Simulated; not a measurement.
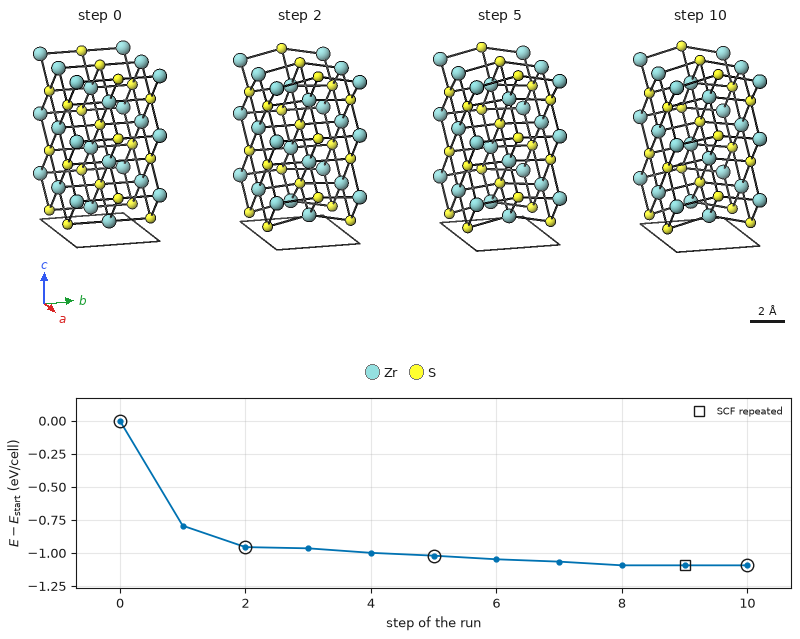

Frames of a relaxation of a slab of composition ZrS (cut from the Fm-3m phase), marked on the history of the run. Style: ball-and-stick. Shown: the 2 × 1 repeat of the cell, outlined in the plane, without the vacuum, slightly off an axis.

Case: (1 1 0) slab, atoms relaxed. The slab is the (1 1 0) face of ZrS.

Theory: DFT PBE, scalar-relativistic, plane waves, PAW.

The input:
```yaml
crystal:
  lattice:
    - [3.6971220901, 0.0, 0.0]
    - [0.0, 5.2285202016, 0.0]
    - [0.0, 0.0, 24.2428052253]
  atoms:
    - { symbol: Zr, position: [0.5, 0.5, 0.3093701381] }
    - { symbol: S, position: [0.5, 0.0, 0.3093701381] }
    - { symbol: Zr, position: [0.0, 0.0, 0.3856220828] }
    - { symbol: S, position: [0.0, 0.5, 0.3856220828] }
    - { symbol: Zr, position: [0.5, 0.5, 0.4618740276] }
    - { symbol: S, position: [0.5, 0.0, 0.4618740276] }
    - { symbol: Zr, position: [0.0, 0.0, 0.5381259724] }
    - { symbol: S, position: [0.0, 0.5, 0.5381259724] }
    - { symbol: Zr, position: [0.5, 0.5, 0.6143779172] }
    - { symbol: S, position: [0.5, 0.0, 0.6143779172] }
    - { symbol: Zr, position: [0.0, 0.0, 0.6906298619] }
    - { symbol: S, position: [0.0, 0.5, 0.6906298619] }
basis:
  ecutwfc: 420
kpoints:
  mp_grid: { grid: [9, 7, 1] }
hamiltonian:
  xc: pbe
scf:
  occupations: { method: gaussian, width: 0.1 }
output:
  forces: true
  eigenvalues: true
  write_density: true
  write_potential: true
  elf: true
  volumetric_format: npy
relax:
  adjacent_minimum: "off"
  f_tol: 0.02
  max_steps: 60
efield:
  axis: 3
  dipole_correction: true
  ramp_width: 0.04
```

Launched with:
```bash
dft run input.yaml --threads 1 --pin off --max-ram 2560MiB --backend cpu --events-out ev --progress --plain --runs-dir out
```

Question: Describe the path.

Answer: The largest moves relative to the layer's centre, 0.34 Å, are those of Zr1 and Zr11. Zr1 goes along the normal (+c). By element the largest moves are Zr 0.34 Å, S 0.29 Å. The lattice vectors keep their values. Near-neighbour distances that change, for instance: Zr1–Zr3 3.697 → 3.416 Å, S10–Zr11 2.614 → 2.470 Å, S8–Zr9 2.614 → 2.706 Å, Zr11–S12 2.614 → 2.690 Å. Bond angles that change, for instance: S2–Zr1–S2 180.0° → 152.7°, Zr11–S12–Zr11 180.0° → 152.7°, Zr3–S4–Zr3 180.0° → 160.5°. After 9 accepted moves (10 points after the start) the energy has fallen by 1.093 eV per cell of the calculation. Largest force component: 2.1 eV/Å at the start, 0.0015 eV/Å at the end. 1 step only repeated the SCF at the same geometry. From step 0 to 2: Zr atoms move most (0.39 Å), energy −0.955 eV per cell of the calculation. From step 2 to 5: Zr atoms move most (0.09 Å), energy −64.8 meV per cell of the calculation. From step 5 to 10: Zr atoms move most (0.17 Å), energy −73.3 meV per cell of the calculation.

Cost: the PBE relaxation behind this (12 atoms in its input) took 3.9 min on one thread of AMD EPYC 9R45 (Zen 5), with a peak memory of 0.89 GiB. The host was shared, and the program was a development build.
